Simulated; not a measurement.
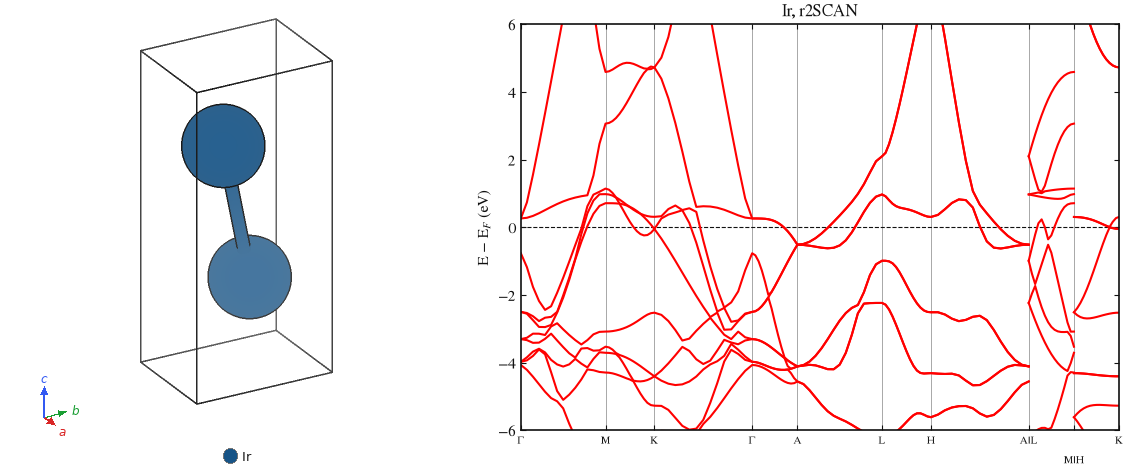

What does this figure show?

Band structure of Ir, space group P6_3/mmc, 2 atoms in the cell, beside the structure. Method: DFT r2SCAN, scalar-relativistic, plane waves, PAW, no spin polarisation, 18×18×10 k mesh, 500 eV cutoff, Gaussian smearing of 0.1 eV. Energies are counted from the Fermi level.

A metal: 5 bands cross the Fermi level along this path. At Γ the nearest levels lie 0.76 eV below and 0.27 eV above the Fermi level.

Spin-orbit coupling is left out, which matters for Ir.

Timing: the r2SCAN single point behind this (2 atoms in its input) needed 48 s (wall time) on one thread of Arm Neoverse V2. The host was shared, and the program was a development build.
